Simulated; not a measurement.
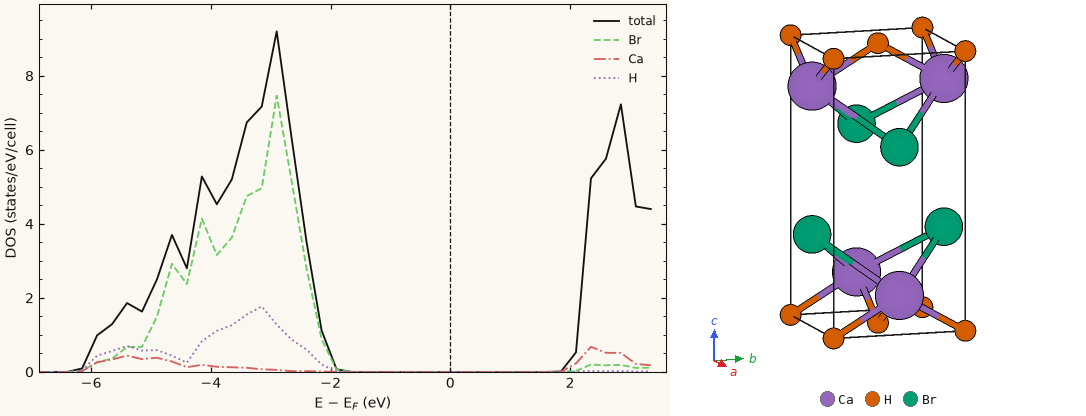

Density of states of CaHBr, space group P4/nmm, 6 atoms in the cell, a database entry, rescaled, beside the structure. Level of theory: DFT with PBE, PAW plane waves, no spin polarisation, 7×7×4 k mesh, 420 eV cutoff, Fermi-Dirac smearing of 0.1 eV. Energies are counted from the Fermi level. The partial curves are projected on Löwdin-orthogonalised atomic shells; they sum to less than the total at higher energies, where shells without a projector contribute.

There is a gap; over the k points computed it is 3.71 eV. By projected weight, the top eV of the valence band is Br (85 %) and H (15 %). The upper group of valence states starts about 4.3 eV under the valence-band top (which lies at −1.9 eV on this axis), with a gap beneath it; it holds about 16 electrons a cell. The tallest peak in the window is at −2.9 eV; by projected weight it is Br (85 %) and H (15 %).

The atoms aren't at rest in this cell (largest force 1.2 eV/Å), so the relaxed material can differ.

Time and hardware: the run behind this (6 atoms in its input) took 38 s of wall time on one thread (processor not recorded). The program was a development build.
